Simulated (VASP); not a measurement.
**What a change does: single-point calculation on CdTe**

System: CdTe (2 atoms in the cell).
Method of the first run: Kohn-Sham DFT of a periodic cell, PBE, VASP PAW PBE potentials, recommended, no spin polarisation (VASP 6.6.1).

The structure derives from an entry of the Crystallography Open Database. 

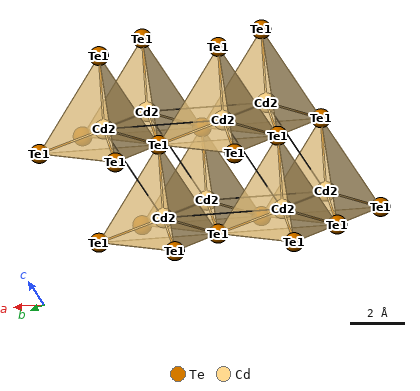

Figure 1. The structure (polyhedral view of the cell of the calculation, seen at an oblique angle; polyhedra are completed across the faces of the cell; atoms are numbered from 1 in the order of the input).

**INCAR, the first run**
```
  PREC = Accurate
  ENCUT = 520
  EDIFF = 1E-6
  ISMEAR = 0
  SIGMA = 0.02
  LREAL = F
  LASPH = T
  NELM = 80
  ALGO = Normal
  ISIF = 2
  LWAVE = F
  LCHARG = F
  GGA = PE
```

**KPOINTS, the first run**
```
Automatic mesh
0
Gamma
  5 5 5
```

**POSCAR, the first run**
```
CdTe
1.0
    0.0000000000      3.2050000000      3.2050000000
    3.2050000000      0.0000000000      3.2050000000
    3.2050000000      3.2050000000      0.0000000000
Te Cd
1 1
Direct
    0.7529420000      0.7511910000      0.7483340000
   -0.0026720000     -0.0025400000     -0.0028320000
```

Command:
```bash
cat potpaw_PBE.64/Te/POTCAR potpaw_PBE.64/Cd/POTCAR > POTCAR
mpirun -np 1 vasp_std > vasp.out
```

Hardware: 1 thread of Intel Xeon @ 2.90GHz (Ice Lake), 192 GiB of memory available, shared host.

**OSZICAR and lines of OUTCAR (the first run)**
```
N       E                     dE             d eps       ncg     rms          rms(c)
DAV:   1     0.103322004165E+03    0.10332E+03   -0.84773E+03  1646   0.120E+03
DAV:   2    -0.830719700667E+00   -0.10415E+03   -0.10031E+03  1823   0.278E+02
DAV:   3    -0.489710991983E+01   -0.40664E+01   -0.40575E+01  1963   0.581E+01
DAV:   4    -0.493646491885E+01   -0.39355E-01   -0.39351E-01  2303   0.504E+00
DAV:   5    -0.493660800833E+01   -0.14309E-03   -0.14309E-03  1963   0.270E-01    0.601E+00
DAV:   6    -0.471853569792E+01    0.21807E+00   -0.46284E-01  1868   0.933E+00    0.486E+00
DAV:   7    -0.470222751258E+01    0.16308E-01   -0.13057E-01  1928   0.271E+00    0.183E+00
DAV:   8    -0.470299307012E+01   -0.76556E-03   -0.11944E-02  1713   0.153E+00    0.550E-01
DAV:   9    -0.470333682939E+01   -0.34376E-03   -0.99161E-04  1931   0.387E-01    0.137E-01
DAV:  10    -0.470340742160E+01   -0.70592E-04   -0.14164E-04  1718   0.122E-01    0.569E-02
DAV:  11    -0.470344997558E+01   -0.42554E-04   -0.88934E-05  1726   0.746E-02    0.377E-02
DAV:  12    -0.470344840720E+01    0.15684E-05   -0.42756E-06  1928   0.224E-02    0.222E-02
DAV:  13    -0.470344808490E+01    0.32230E-06   -0.73852E-07  1244   0.501E-03
   1 F= -.47034481E+01 E0= -.47034481E+01  d E =-.130026E-21
[... from OUTCAR:]
  free energy    TOTEN  =        -4.70344808 eV
  energy without entropy =       -4.70344808  energy(sigma->0) =       -4.70344808
 E-fermi :   2.8153     XC(G=0):  -8.7274     alpha+bet : -7.6781
  free  energy   TOTEN  =        -4.7034480849 eV
  energy  without entropy=       -4.7034480849  energy(sigma->0) =       -4.70344808
```

The input of the second run differs as follows (lines with − go, lines with + come):
```diff
-  PREC = Accurate
+  PREC = Single
```

Predict how the results change.

The free energy of the second run is 0.15 meV per atom lower, which measures how much it depends on this numerical setting. The number of SCF iterations is the same.

**OSZICAR and lines of OUTCAR (the second run)**
```
N       E                     dE             d eps       ncg     rms          rms(c)
DAV:   1     0.103321831516E+03    0.10332E+03   -0.84773E+03  1646   0.120E+03
DAV:   2    -0.830919025795E+00   -0.10415E+03   -0.10031E+03  1823   0.278E+02
DAV:   3    -0.489731360190E+01   -0.40664E+01   -0.40575E+01  1963   0.581E+01
DAV:   4    -0.493666863491E+01   -0.39355E-01   -0.39351E-01  2303   0.504E+00
DAV:   5    -0.493681172458E+01   -0.14309E-03   -0.14309E-03  1963   0.270E-01    0.601E+00
DAV:   6    -0.471882457456E+01    0.21799E+00   -0.46283E-01  1868   0.933E+00    0.486E+00
DAV:   7    -0.470251764639E+01    0.16307E-01   -0.13057E-01  1928   0.271E+00    0.183E+00
DAV:   8    -0.470328353758E+01   -0.76589E-03   -0.11943E-02  1713   0.153E+00    0.550E-01
DAV:   9    -0.470362729374E+01   -0.34376E-03   -0.99144E-04  1931   0.387E-01    0.137E-01
DAV:  10    -0.470369784396E+01   -0.70550E-04   -0.14160E-04  1718   0.122E-01    0.569E-02
DAV:  11    -0.470374037586E+01   -0.42532E-04   -0.88900E-05  1726   0.746E-02    0.377E-02
DAV:  12    -0.470373880741E+01    0.15685E-05   -0.42756E-06  1928   0.224E-02    0.222E-02
DAV:  13    -0.470373848498E+01    0.32242E-06   -0.73827E-07  1244   0.501E-03
   1 F= -.47037385E+01 E0= -.47037385E+01  d E =-.130370E-21
[... from OUTCAR:]
  free energy    TOTEN  =        -4.70373848 eV
  energy without entropy =       -4.70373848  energy(sigma->0) =       -4.70373848
 E-fermi :   2.8153     XC(G=0):  -8.7273     alpha+bet : -7.6781
  free  energy   TOTEN  =        -4.7037384850 eV
  energy  without entropy=       -4.7037384850  energy(sigma->0) =       -4.70373848
```

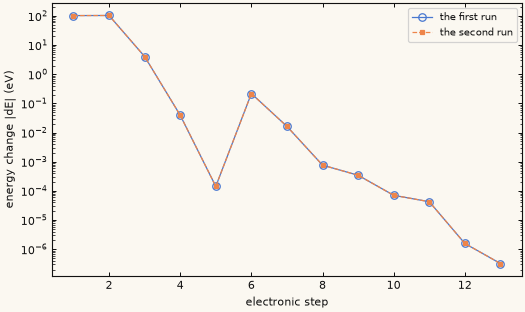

Figure 2. Convergence of the two runs: energy change |dE| against the electronic step. The first run takes 13 steps in all, and the second run takes 13.

**The two runs side by side**

| quantity | the first run | the second run |
| --- | --- | --- |
| outcome | converged | converged |
| free energy per atom (eV) | −2.3517 | −2.3519 |
| gap on the mesh (eV) | 0.85 | 0.85 |
| pressure (GPa) | 4.49 | 4.50 |
| largest force (eV/Å) | 0.228 | 0.229 |
| SCF iterations | 13 | 13 |
| irreducible k-points | 63 | 63 |
| plane waves at Γ | 1807 | 1807 |

For the second run: The settings depart from the standard set-up of this series, which can bear on the numbers.

Of two timed runs behind this (PBE single point; inputs of 2 atoms), the shorter took 42 s of wall time and the longer 53 s, on one MPI rank of Intel Xeon Platinum 8375C (Ice Lake). The machines were shared with other jobs, which can slow a run.
